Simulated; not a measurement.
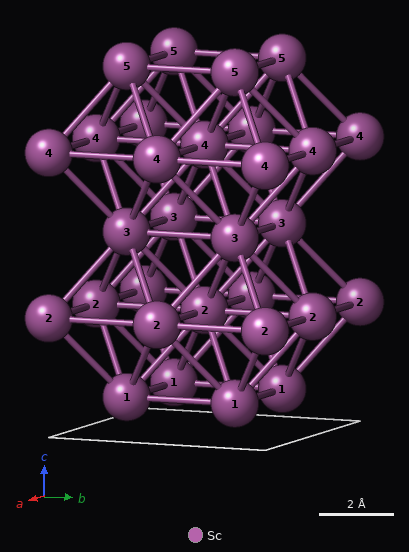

This is a (1 0 0) slab of Sc as cut from the relaxed bulk. Style: ball-and-stick. Shown: the 2 × 2 repeat of the cell, outlined in the plane, without the vacuum, slightly off an axis.

All numbers below come from DFT PBEsol, scalar-relativistic, plane waves, PAW. (plane-wave cutoff 420 eV; occupations gaussian; smearing width 0.1 eV; no spin polarisation) The k-mesh is chosen for each cell (11×11×15, 11×11×1).

Change: The atoms of the slab are relaxed at the bulk's in-plane cell.

The input:
```yaml
crystal:
  lattice:
    - [3.2186815821, 0.0, 0.0]
    - [0.0, 3.2186815821, 0.0]
    - [0.0, 0.0, 24.1038062929]
  atoms:
    - { symbol: Sc, position: [0.5, 0.5, 0.3111541766] }
    - { symbol: Sc, position: [0.0, 0.0, 0.4055770883] }
    - { symbol: Sc, position: [0.5, 0.5, 0.5] }
    - { symbol: Sc, position: [0.0, 0.0, 0.5944229117] }
    - { symbol: Sc, position: [0.5, 0.5, 0.6888458234] }
basis:
  ecutwfc: 420
kpoints:
  mp_grid: { grid: [11, 11, 1] }
hamiltonian:
  xc: pbesol
scf:
  occupations: { method: gaussian, width: 0.1 }
output:
  forces: true
  eigenvalues: true
relax:
  adjacent_minimum: "off"
  f_tol: 0.02
  max_steps: 60
efield:
  axis: 3
  dipole_correction: true
```

### What is the effect?

The surface energy (mean of the two faces) falls from 1.33 to 1.26 J/m². The top spacing, between the Sc and Sc planes, goes from 2.28 to 2.10 Å (−7.6 %), the bottom one (Sc to Sc) from 2.28 to 2.10 Å (−7.6 %). The work function of the top face goes from 3.00 to 2.89 eV. The cell doesn't change. The largest moves relative to the layer's centre, 0.17 Å, are those of Sc1 and Sc5. Sc1 goes along the normal (+c). Among the bonded contacts that change: Sc–Sc 3.219 → 3.099 to 3.220 Å.

Drawn alike, the variant:

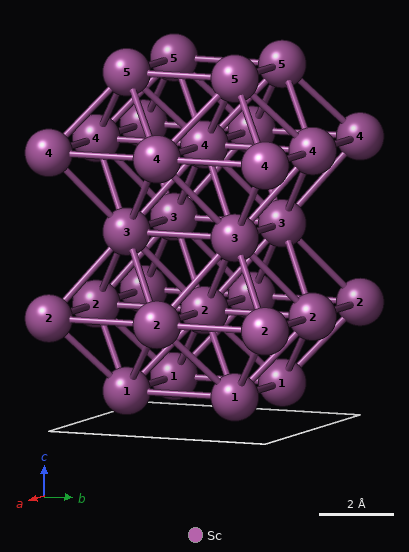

Wall-clock times, where recorded: PBEsol single point (2 runs), 3.3 to 8.3 s each; PBEsol relaxation (5 atoms), 31 s. They ran on one thread (processor not recorded). Each time covers all that its run computed. The program was a development build.
